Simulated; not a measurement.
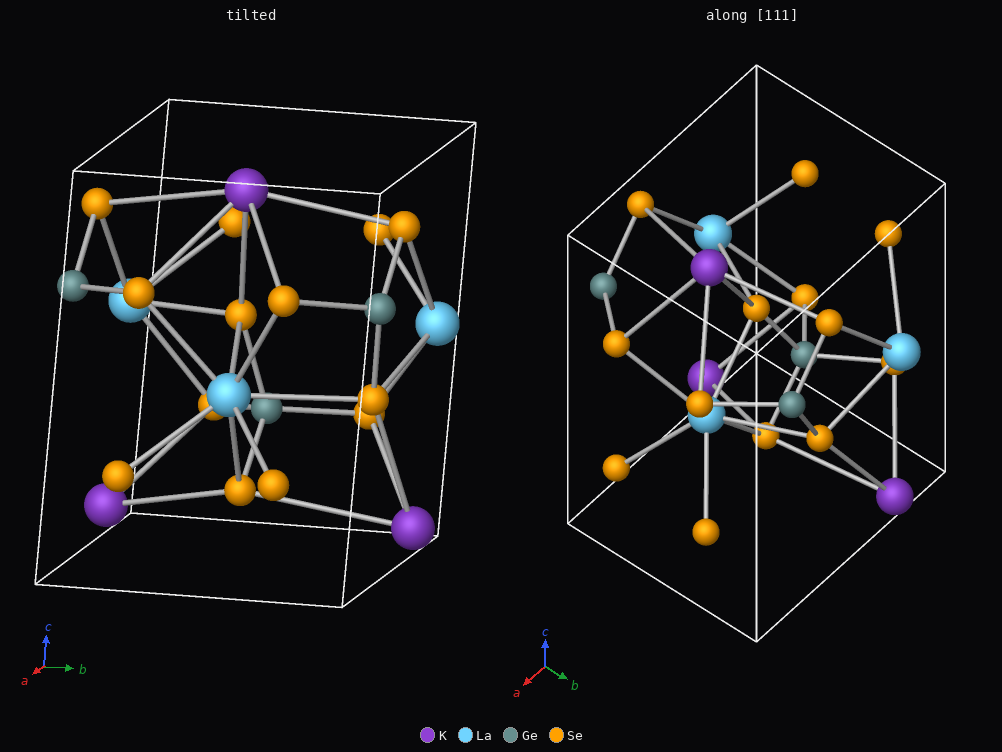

The image is a ball-and-stick drawing of a crystal, viewed slightly off an axis and along [111]. One conventional unit cell is outlined, and atoms on its boundary appear in each equivalent place.

In words:

This is KLaGeSe4. Symmetry: P2_1 (No. 4), primitive monoclinic lattice. Content of the cell: 2 K, 2 La, 2 Ge, 8 Se (Z = 2). K is linked to eight Se. Every La atom has seven Se as neighbours. Ge is coordinated by four Se in a distorted tetrahedral arrangement. The numbers of neighbours within bonding distance are Se 4 to 5 (mean 4.8). With all bonds counted the structure is a three-dimensional framework. Leaving out the bonds to K, what remains is LaGeSe4 layers parallel to (001).

The structure comes from a structure listed in the Materials Project. Earlier steps of the study may have refined or changed the cell and positions. A calculation with the program used it as input.

The run behind this (14 atoms in its input) took 2.3 min of wall time on one thread of Arm Neoverse V2. The host was shared, so the time is rough. The program was a development build.
